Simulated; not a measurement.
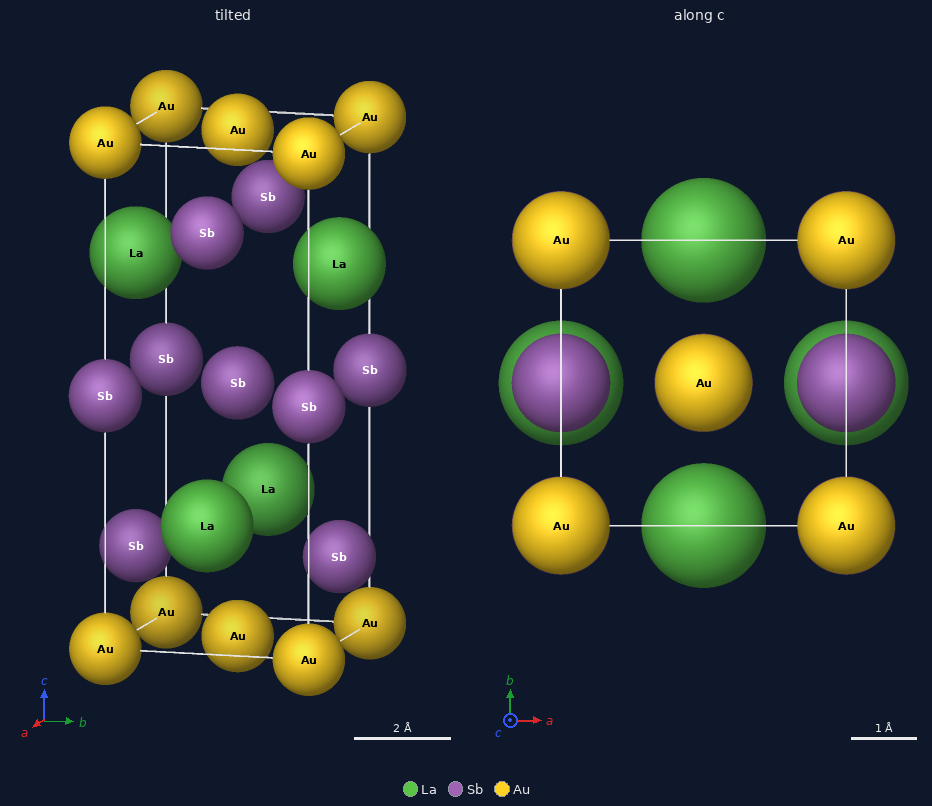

Shown here is a spheres-only view of the crystal, taken slightly off an axis and along the c axis. The conventional unit cell is outlined; an atom on or near a face, edge or corner is repeated at each equivalent position.

LaSb$_{2}$Au, space group P4/nmm (No. 129), a = 4.440 Å, b = 4.440 Å, c = 10.754 Å, α = 90.00°, β = 90.00°, γ = 90.00°. Origin of the cell: a structure as deposited in the Crystallography Open Database. Earlier steps of the study may have refined or changed the cell and positions. It went into a calculation with the program.

This one geometry was computed with an electronic-structure code (DFT, plane waves, PAW) at three levels of theory: PBE with spin-orbit coupling, r2SCAN and PBE. It was relaxed beforehand with r2SCAN.

> How does the band gap change with the level of theory?

All levels give a metal.

> Collect the results in a table.

| level | cutoff (eV) | k-mesh of the run's cell | gap (eV) | pressure (GPa) |
| --- | --- | --- | --- | --- |
| PBE with spin-orbit coupling | 420 | 6×6×4 | metal | 0.4 |
| r2SCAN | 500 | 6×6×4 | metal | 0.0 |
| PBE | 420 | 6×6×4 | metal | 0.7 |

Gaps are taken on the k-mesh, the band path or extra points of each run.

Run times: 3 timed runs behind this (inputs of 8 atoms) took 32 to 39 s of wall time each, on 2 threads of AMD EPYC 7R13 (Zen 3), plus one NVIDIA H100 GPU for one of the runs. Among them: PBE band structure, 37 s on 2 threads; r2SCAN single point, 39 s on 2 threads. Each time covers all that its run computed. The hosts were shared with other jobs. The program was a development build.
